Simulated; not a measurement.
NaC₂₄: nudged elastic band (part 1 of 3)

System: NaC₂₄ (slab, 25 atoms in the cell).
Method: DFT PBE+D3(BJ), scalar-relativistic, plane waves, PAW, no spin polarisation.

The structure derives from an entry of the Crystallography Open Database. The input holds or restrains some coordinates. It belongs to a series of runs on one base structure; here: climbing-image band for a hop of Na.

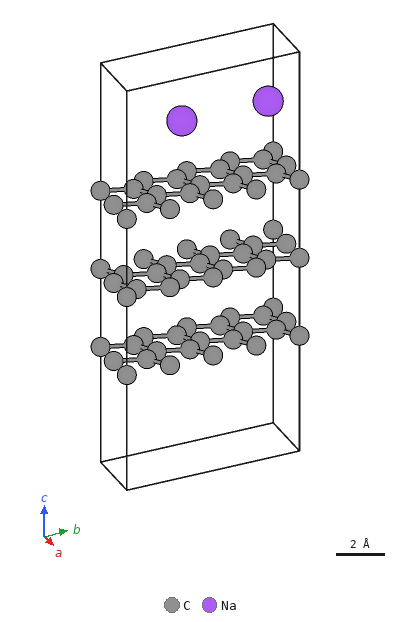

*The structure as given in the input (ball-and-stick view of the 1 × 2 repeat of the cell, with the vacuum cut short, seen slightly off an axis). An atom can appear more than once, as a periodic image.*

**The input**
```yaml
crystal:
  lattice:
    - [4.9299593411, 0.0, 0.0]
    - [-2.4649796706, 4.269470029, 0.0]
    - [0.0, 0.0, 25.7384336285]
  atoms:
    - { symbol: C, position: [0.0, 0.0, 0.330245436] }
    - { symbol: C, position: [0.0, 0.5, 0.330245436] }
    - { symbol: C, position: [0.5, 0.0, 0.330245436] }
    - { symbol: C, position: [0.5, 0.5, 0.330245436] }
    - { symbol: C, position: [0.1666666667, 0.3333333333, 0.3302454268] }
    - { symbol: C, position: [0.1666666667, 0.8333333333, 0.3302454268] }
    - { symbol: C, position: [0.6666666667, 0.3333333333, 0.3302454268] }
    - { symbol: C, position: [0.6666666667, 0.8333333333, 0.3302454268] }
    - { symbol: C, position: [-0.0009618261, -0.0004837772, 0.4609893511] }
    - { symbol: C, position: [-0.0009618273, 0.4995138633, 0.4609893517] }
    - { symbol: C, position: [0.4990374934, -0.0004852962, 0.4609871968] }
    - { symbol: C, position: [0.4990359378, 0.4995139244, 0.460989469] }
    - { symbol: C, position: [0.332372361, 0.166182343, 0.4610109502] }
    - { symbol: C, position: [0.3323723594, 0.666181929, 0.461010948] }
    - { symbol: C, position: [0.8323722387, 0.1661820766, 0.4610112864] }
    - { symbol: C, position: [0.8323719597, 0.6661819345, 0.4610136848] }
    - { symbol: C, position: [-0.000445163, -9.95638e-05, 0.5920276797] }
    - { symbol: C, position: [-0.0004452532, 0.4996508858, 0.5920278016] }
    - { symbol: C, position: [0.4995072889, -0.0002480409, 0.5920726758] }
    - { symbol: C, position: [0.4993434081, 0.4996699009, 0.5920486156] }
    - { symbol: C, position: [0.1661709598, 0.333083814, 0.5920950341] }
    - { symbol: C, position: [0.1663149765, 0.8331556815, 0.592049217] }
    - { symbol: C, position: [0.6660707761, 0.3329288305, 0.5920709844] }
    - { symbol: C, position: [0.6660706772, 0.8331384316, 0.5920708816] }
    - { symbol: Na, position: [0.8597551561, 0.6799822541, 0.7275456535] }
basis:
  ecutwfc: 420
kpoints:
  mp_grid: { grid: [6, 6, 1] }
hamiltonian:
  xc: pbe
  dispersion: d3bj
scf:
  occupations: { method: gaussian, width: 0.1 }
output:
  forces: true
efield:
  axis: 3
  dipole_correction: true
  ramp_width: 0.04
neb:
  images: 5
  f_tol: 0.05
  max_iterations: 50
  order_check: false
  constraints: [{ sites: [0, 1, 2, 3, 4, 5, 6, 7] }]
  final_atoms:
    - { symbol: C, position: [0.0, 0.0, 0.330245436] }
    - { symbol: C, position: [0.0, 0.5, 0.330245436] }
    - { symbol: C, position: [0.5, 0.0, 0.330245436] }
    - { symbol: C, position: [0.5, 0.5, 0.330245436] }
    - { symbol: C, position: [0.1666666667, 0.3333333333, 0.3302454268] }
    - { symbol: C, position: [0.1666666667, 0.8333333333, 0.3302454268] }
    - { symbol: C, position: [0.6666666667, 0.3333333333, 0.3302454268] }
    - { symbol: C, position: [0.6666666667, 0.8333333333, 0.3302454268] }
    - { symbol: C, position: [2.6594e-05, 1.34044e-05, 0.4610044945] }
    - { symbol: C, position: [2.48083e-05, 0.5000125111, 0.4610071525] }
    - { symbol: C, position: [0.5000273735, 1.51606e-05, 0.4610073871] }
    - { symbol: C, position: [0.5000273731, 0.5000124272, 0.4610073856] }
    - { symbol: C, position: [0.3333598196, 0.1666800133, 0.4610302909] }
    - { symbol: C, position: [0.3333596895, 0.6666799451, 0.4610343227] }
    - { symbol: C, position: [0.8333603463, 0.1666803482, 0.4610301209] }
    - { symbol: C, position: [0.8333603443, 0.6666802011, 0.4610301199] }
    - { symbol: C, position: [0.0004497736, 0.0002266865, 0.5921309961] }
    - { symbol: C, position: [0.0002832175, 0.5001432839, 0.5921040095] }
    - { symbol: C, position: [0.5004988394, 0.0003785571, 0.5920859735] }
    - { symbol: C, position: [0.5004987419, 0.5001237304, 0.5920860752] }
    - { symbol: C, position: [0.1670113691, 0.3334010315, 0.5921262383] }
    - { symbol: C, position: [0.1670112672, 0.8336137884, 0.592126148] }
    - { symbol: C, position: [0.6671135744, 0.3335586041, 0.5921528235] }
    - { symbol: C, position: [0.667260302, 0.8336318253, 0.5921081139] }
    - { symbol: Na, position: [1.356064714, 0.6781224254, 0.7274627635] }
```

Machine: 4 threads of Arm Neoverse V2, 24 GiB of memory available, shared host.

Launch command:
```bash
dft run input.yaml --threads 4 --pin off --max-ram 10240MiB --backend cpu --events-out ev --progress --plain --runs-dir out
```

**Output**
```
Warning: neb: disabling space-group detection — the band's intermediate images generally break the endpoint symmetry, so no spatial operation reduces the k-mesh or symmetrises the density, except that a semilocal band can use its path's symmetry ahead of convergence; time reversal is kept, so that k and −k are solved as one point where they differ and the mesh holds both, and exact exchange and, on two spinor components, a DFT+U term hold to it where the run has them: on two components no moment then forms, and a state that bears one, which a typed moment (crystal.atoms[].spin; refused beside efield: under a hybrid functional) reaches, can lie lower, under hf by electronvolts; crystal.symmetry.detect: false (a key that needs symmetry detection or time reversal refuses this as the deck is read) with time_reversal: false beside it drops time reversal too
Engine: dft, aarch64-unknown-linux-gnu
Pseudopotentials: kind: paw
Pseudopotential: C, paw, valence charge 4, recommended cutoff 420 eV (normal), C.paw
Pseudopotential: Na, paw, valence charge 9, recommended cutoff 420 eV (normal), Na.paw
Functional definition: PBE
  parameter kappa = 0.804
  parameter beta = 0.06672455060314922
  exchange = pbe_x(kappa = kappa, mu = beta*pi^2/3)
  correlation = pbe_c(beta = beta)
parallel-image band execution: 4 concurrent image workers
NEB image 0
Crystal: 25 atoms, lattice volume = 541.751 Å³
Basis set: ecut = 420 eV, 10581 PW (Γ), exchange–correlation on 72×72×360 points (8 copies of the dense FFT grid, shifted against one another)
Bands: 78, of which v1, the nominal top of the filled ones, is band 53 counted from 1 (52 counted from 0)
Symmetry: 1 space group operations
k-points: 20 of 36 (time reversal used)
Non-local potential: C, projectors of the file, l = 0: 2, l = 1: 2, l = 2: 1
Non-local potential: Na, projectors of the file, l = 0: 3, l = 1: 2, l = 2: 1
PAW form: soft (Blöchl's): semilocal exchange-correlation on the pseudo side does not see the compensation charge
PAW one-centre angular grid: C, 110 points (default); XC on 64 Gauss nodes
PAW one-centre angular grid: Na, 110 points (default); XC on 64 Gauss nodes
Initial density: superposition of atomic densities (neutral atoms: chi_scale 0, normalization atom), corrected by the library's trained network
Initial wavefunctions: pseudopotential atomic-orbital guess
Functional: x = pbe(κ = 0.804, μ = 0.2195149727645171), c = pbe(β = 0.06672455060314922)
SCF iter   1: F=—  HF=-7511.982797 eV  |F-HF|=—  |Δ(HF+E_count)|=         —  Δρ=2.71e-3  dr2=4.34e-1  ethr=1.77e-3  p=0.154 e·Å  D=5.14e-2 V/Å  ΔV_dip=-1.32 eV  dr2_dipole=1.46e-1  V_vac-E_F(+/−)=2.92/4.24 eV  ⟨swp⟩=15.0  Hψ=11852  notcnv=0  defer=131
efield: sawtooth ramp at fractional position 0.0089 (set: `efield.ramp_position`, or a place that a band, a saddle search or an elastic batch's reference lends), width 0.0400; the density the first Hamiltonian is built on has a dipole p = 0.154 e·Å; the dipole correction subtracts the counter field D = 5.14e-2 V/Å, which shifts the + side's vacuum level by -1.32 eV against the − side's; the planar-averaged density in the ramp window peaks in size at 5.3e-5 e/Å³
preconditioner: auto → LDOS  [insulator: Δε(μ)=0.228 eV  Ē_g=14.080 eV  σ=0.100 eV  W_gap=0.82  n_scr=82 (ndim 8)  ℏωp=15.7 eV  f_vac=0.491  D(μ)=1.46/eV (n_scr^D=4)  ε∞_Penn≈2.2  β→1.0]
SCF iter   2: F=—  HF=-7512.142285 eV  |F-HF|=—  |Δ(HF+E_count)|=   1.59e-1  Δρ=4.83e-3  dr2=1.42e0  ethr=4.13e-4  p=0.264 e·Å  D=8.81e-2 V/Å  ΔV_dip=-2.27 eV  dr2_dipole=8.65e-1  V_vac-E_F(+/−)=2.49/4.76 eV  ⟨swp⟩=2.4  Hψ=2534  notcnv=0  defer=404  recentre
SCF iter   3: F=—  HF=-7511.930900 eV  |F-HF|=—  |Δ(HF+E_count)|=   2.11e-1  Δρ=1.20e-3  dr2=3.59e-2  ethr=4.13e-4  p=0.157 e·Å  D=5.24e-2 V/Å  ΔV_dip=-1.35 eV  dr2_dipole=2.35e-3  V_vac-E_F(+/−)=3.01/4.36 eV  ⟨swp⟩=2.0  Hψ=2522  notcnv=0  defer=268
SCF iter   4: F=—  HF=-7511.940496 eV  |F-HF|=—  |Δ(HF+E_count)|=   9.60e-3  Δρ=1.89e-3  dr2=2.15e-1  ethr=3.42e-5  p=0.149 e·Å  D=4.98e-2 V/Å  ΔV_dip=-1.28 eV  dr2_dipole=7.88e-2  V_vac-E_F(+/−)=2.99/4.27 eV  ⟨swp⟩=2.0  Hψ=2490  notcnv=0  defer=300
SCF iter   5: F=—  HF=-7511.929815 eV  |F-HF|=—  |Δ(HF+E_count)|=   1.07e-2  Δρ=6.97e-4  dr2=5.63e-2  ethr=3.42e-5  p=0.128 e·Å  D=4.29e-2 V/Å  ΔV_dip=-1.10 eV  dr2_dipole=4.36e-2  V_vac-E_F(+/−)=3.11/4.21 eV  ⟨swp⟩=2.0  Hψ=1563  notcnv=0  defer=300
SCF iter   6: F=—  HF=-7511.927117 eV  |F-HF|=—  |Δ(HF+E_count)|=   2.70e-3  Δρ=2.46e-4  dr2=3.70e-3  ethr=3.42e-5  p=0.138 e·Å  D=4.62e-2 V/Å  ΔV_dip=-1.19 eV  dr2_dipole=2.02e-3  V_vac-E_F(+/−)=3.08/4.27 eV  ⟨swp⟩=1.0  Hψ=1681  notcnv=0  defer=312
SCF iter   7: F=—  HF=-7511.926869 eV  |F-HF|=—  |Δ(HF+E_count)|=   2.48e-4  Δρ=8.74e-5  dr2=2.68e-4  ethr=3.52e-6  p=0.138 e·Å  D=4.61e-2 V/Å  ΔV_dip=-1.19 eV  dr2_dipole=9.98e-5  V_vac-E_F(+/−)=3.09/4.28 eV  ⟨swp⟩=1.1  Hψ=1192  notcnv=0  defer=312
SCF iter   8: F=—  HF=-7511.926912 eV  |F-HF|=—  |Δ(HF+E_count)|=   4.26e-5  Δρ=1.00e-4  dr2=1.14e-3  ethr=2.56e-7  p=0.140 e·Å  D=4.67e-2 V/Å  ΔV_dip=-1.20 eV  dr2_dipole=8.61e-4  V_vac-E_F(+/−)=3.09/4.29 eV  ⟨swp⟩=2.0  Hψ=1817  notcnv=0  defer=312
SCF iter   9: F=—  HF=-7511.926866 eV  |F-HF|=—  |Δ(HF+E_count)|=   4.53e-5  Δρ=3.39e-5  dr2=4.43e-5  ethr=2.56e-7  p=0.138 e·Å  D=4.62e-2 V/Å  ΔV_dip=-1.19 eV  dr2_dipole=3.91e-5  V_vac-E_F(+/−)=3.09/4.28 eV  ⟨swp⟩=1.1  Hψ=1302  notcnv=0  defer=314
SCF iter  10: F=—  HF=-7511.926686 eV  |F-HF|=—  |Δ(HF+E_count)|=   1.80e-4  Δρ=7.18e-6  dr2=1.68e-6  ethr=4.22e-8  p=0.139 e·Å  D=4.63e-2 V/Å  ΔV_dip=-1.19 eV  dr2_dipole=1.41e-6  V_vac-E_F(+/−)=3.09/4.28 eV  ⟨swp⟩=1.7  Hψ=1211  notcnv=0  defer=314
SCF iter  11: F=—  HF=-7511.926687 eV  |F-HF|=—  |Δ(HF+E_count)|=   4.21e-7  Δρ=5.07e-6  dr2=2.65e-7  ethr=1.60e-9  p=0.139 e·Å  D=4.64e-2 V/Å  ΔV_dip=-1.19 eV  dr2_dipole=2.34e-8  V_vac-E_F(+/−)=3.09/4.28 eV  ⟨swp⟩=2.0  Hψ=1848  notcnv=0  defer=314
SCF iter  12: F=-7511.926687 eV  HF=-7511.926687 eV  |F-HF|=1.69e-9  |Δ(HF+E_count)|=   2.66e-8  Δρ=2.37e-6  dr2=6.58e-8  ethr=9.52e-11  p=0.139 e·Å  D=4.64e-2 V/Å  ΔV_dip=-1.19 eV  dr2_dipole=1.05e-8  V_vac-E_F(+/−)=3.09/4.28 eV  ⟨swp⟩=5.0  Hψ=5020  notcnv=0
SCF 1 converged in 12 iterations: F = -7511.926687 eV  dr2 = 6.58e-8
  greatest PAW one-centre occupation: 0.999 electrons in one spin orbital (limit 2), on the Na atom at site 24 (counted from 0), in its partial waves of l = 0
NSCF: frozen V_eff on 20 k-points
NEB image 6
SCF iter   1: F=—  HF=-7511.982497 eV  |F-HF|=—  |Δ(HF+E_count)|=         —  Δρ=2.70e-3  dr2=4.34e-1  ethr=1.77e-3  p=0.154 e·Å  D=5.13e-2 V/Å  ΔV_dip=-1.32 eV  dr2_dipole=1.47e-1  V_vac-E_F(+/−)=2.92/4.24 eV  ⟨swp⟩=14.7  Hψ=11737  notcnv=0  defer=136
efield: sawtooth ramp at fractional position 0.0089 (set: `efield.ramp_position`, or a place that a band, a saddle search or an elastic batch's reference lends), width 0.0400; the density the first Hamiltonian is built on has a dipole p = 0.154 e·Å; the dipole correction subtracts the counter field D = 5.13e-2 V/Å, which shifts the + side's vacuum level by -1.32 eV against the − side's; the planar-averaged density in the ramp window peaks in size at 5.3e-5 e/Å³
preconditioner: auto → LDOS  [insulator: Δε(μ)=0.228 eV  Ē_g=14.078 eV  σ=0.100 eV  W_gap=0.82  n_scr=82 (ndim 8)  ℏωp=15.7 eV  f_vac=0.491  D(μ)=1.46/eV (n_scr^D=4)  ε∞_Penn≈2.2  β→1.0]
SCF iter   2: F=—  HF=-7512.128313 eV  |F-HF|=—  |Δ(HF+E_count)|=   1.46e-1  Δρ=4.81e-3  dr2=1.35e0  ethr=4.14e-4  p=0.257 e·Å  D=8.57e-2 V/Å  ΔV_dip=-2.21 eV  dr2_dipole=8.17e-1  V_vac-E_F(+/−)=2.53/4.74 eV  ⟨swp⟩=2.4  Hψ=2520  notcnv=0  defer=400  recentre
SCF iter   3: F=—  HF=-7511.931210 eV  |F-HF|=—  |Δ(HF+E_count)|=   1.97e-1  Δρ=1.20e-3  dr2=4.07e-2  ethr=4.14e-4  p=0.155 e·Å  D=5.18e-2 V/Å  ΔV_dip=-1.33 eV  dr2_dipole=5.12e-3  V_vac-E_F(+/−)=3.02/4.35 eV  ⟨swp⟩=2.0  Hψ=2506  notcnv=0  defer=271
SCF iter   4: F=—  HF=-7511.938633 eV  |F-HF|=—  |Δ(HF+E_count)|=   7.42e-3  Δρ=1.80e-3  dr2=2.11e-1  ethr=3.88e-5  p=0.151 e·Å  D=5.03e-2 V/Å  ΔV_dip=-1.29 eV  dr2_dipole=9.13e-2  V_vac-E_F(+/−)=2.99/4.29 eV  ⟨swp⟩=2.0  Hψ=2436  notcnv=0  defer=304
SCF iter   5: F=—  HF=-7511.928891 eV  |F-HF|=—  |Δ(HF+E_count)|=   9.74e-3  Δρ=6.06e-4  dr2=3.93e-2  ethr=3.88e-5  p=0.130 e·Å  D=4.36e-2 V/Å  ΔV_dip=-1.12 eV  dr2_dipole=3.02e-2  V_vac-E_F(+/−)=3.10/4.22 eV  ⟨swp⟩=1.6  Hψ=1428  notcnv=0  defer=313
SCF iter   6: F=—  HF=-7511.927037 eV  |F-HF|=—  |Δ(HF+E_count)|=   1.85e-3  Δρ=2.07e-4  dr2=2.00e-3  ethr=3.74e-5  p=0.139 e·Å  D=4.63e-2 V/Å  ΔV_dip=-1.19 eV  dr2_dipole=9.19e-4  V_vac-E_F(+/−)=3.08/4.28 eV  ⟨swp⟩=1.0  Hψ=1483  notcnv=0  defer=313
SCF iter   7: F=—  HF=-7511.926898 eV  |F-HF|=—  |Δ(HF+E_count)|=   1.39e-4  Δρ=7.63e-5  dr2=2.26e-4  ethr=1.90e-6  p=0.138 e·Å  D=4.60e-2 V/Å  ΔV_dip=-1.18 eV  dr2_dipole=1.09e-4  V_vac-E_F(+/−)=3.09/4.28 eV  ⟨swp⟩=2.0  Hψ=1490  notcnv=0  defer=313
SCF iter   8: F=—  HF=-7511.926935 eV  |F-HF|=—  |Δ(HF+E_count)|=   3.72e-5  Δρ=9.11e-5  dr2=1.04e-3  ethr=2.15e-7  p=0.140 e·Å  D=4.67e-2 V/Å  ΔV_dip=-1.20 eV  dr2_dipole=8.01e-4  V_vac-E_F(+/−)=3.09/4.29 eV  ⟨swp⟩=2.0  Hψ=1640  notcnv=0  defer=313  recentre
SCF iter   9: F=—  HF=-7511.926897 eV  |F-HF|=—  |Δ(HF+E_count)|=   3.77e-5  Δρ=3.57e-5  dr2=7.62e-5  ethr=2.15e-7  p=0.138 e·Å  D=4.61e-2 V/Å  ΔV_dip=-1.19 eV  dr2_dipole=6.75e-5  V_vac-E_F(+/−)=3.09/4.28 eV  ⟨swp⟩=1.1  Hψ=1183  notcnv=0  defer=313
SCF iter  10: F=—  HF=-7511.926722 eV  |F-HF|=—  |Δ(HF+E_count)|=   1.75e-4  Δρ=1.28e-5  dr2=6.78e-6  ethr=7.26e-8  p=0.139 e·Å  D=4.64e-2 V/Å  ΔV_dip=-1.19 eV  dr2_dipole=4.18e-6  V_vac-E_F(+/−)=3.09/4.28 eV  ⟨swp⟩=1.1  Hψ=1212  notcnv=0  defer=313
SCF iter  11: F=—  HF=-7511.926722 eV  |F-HF|=—  |Δ(HF+E_count)|=   5.53e-8  Δρ=4.00e-6  dr2=4.29e-7  ethr=6.46e-9  p=0.139 e·Å  D=4.64e-2 V/Å  ΔV_dip=-1.19 eV  dr2_dipole=5.92e-8  V_vac-E_F(+/−)=3.09/4.28 eV  ⟨swp⟩=2.0  Hψ=1615  notcnv=0  defer=313
SCF iter  12: F=-7511.926722 eV  HF=-7511.926722 eV  |F-HF|=1.50e-9  |Δ(HF+E_count)|=   3.31e-8  Δρ=2.35e-6  dr2=6.44e-8  ethr=9.52e-11  p=0.139 e·Å  D=4.64e-2 V/Å  ΔV_dip=-1.19 eV  dr2_dipole=8.80e-9  V_vac-E_F(+/−)=3.09/4.28 eV  ⟨swp⟩=3.0  Hψ=5510  notcnv=0
SCF 2 converged in 12 iterations: F = -7511.926722 eV  dr2 = 6.44e-8
[... from here on the iterations of each SCF are left out, up to the last one ...]
NSCF: frozen V_eff on 20 k-points
NEB end point (image 0): max|allowed force component| = 3.635e-3 eV/Å (the criterion of neb.relax_end_points is 1.000e-2)
NEB end point (image 6): max|allowed force component| = 1.219e-3 eV/Å (the criterion of neb.relax_end_points is 1.000e-2)
```

The PBE+D3(BJ) path search behind this (25 atoms in its input) took 5.2 min of wall time on 4 threads of Arm Neoverse V2. The machine was shared with other jobs. The program was a development build.
